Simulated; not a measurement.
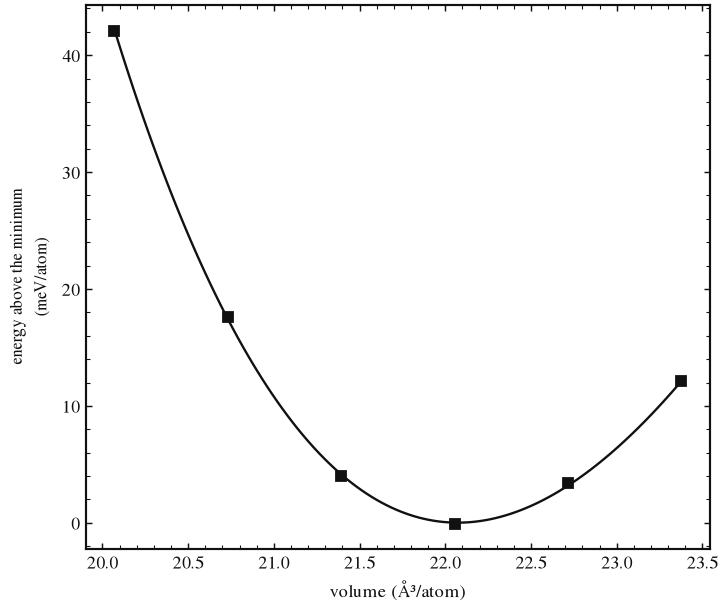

The picture above shows the energy above the minimum against volume.

Method: third-order Birch-Murnaghan fit to density functional energies at scaled volumes of the given relaxed cell, shape and atoms relaxed at each volume (as far as symmetry leaves them free); energies count from the fitted minimum; plane waves with PAW datasets, Γ-centred k mesh. Level: r2SCAN, no spin polarisation.

**For which of these solids was it computed?**
A. TiSb₂, I4/mcm (No. 140)
B. Bi₂S₂O, P4/nmm (No. 129)
C. MgAu, Pm-3m (No. 221)

B, Bi₂S₂O: energy above the minimum from −0.1 meV/atom to 42.1 meV/atom, V0 22.07 Å³/atom, B0 58.3 GPa. The others give: MgAu, energy above the minimum from 0.0 meV/atom to 92.6 meV/atom, V0 17.5 Å³/atom, B0 92.2 GPa; TiSb₂, energy above the minimum from 0.0 meV/atom to 114.8 meV/atom, V0 21.69 Å³/atom, B0 93.1 GPa.

Run times: 22 of the runs behind this (inputs of 2 to 10 atoms) took 8.7 s to 4.3 min of wall time each (median 2.7 min), on 1 to 2 threads of various Arm Neoverse and Intel Xeon processors. The hosts were shared, so the times are rough. The program was a development build.
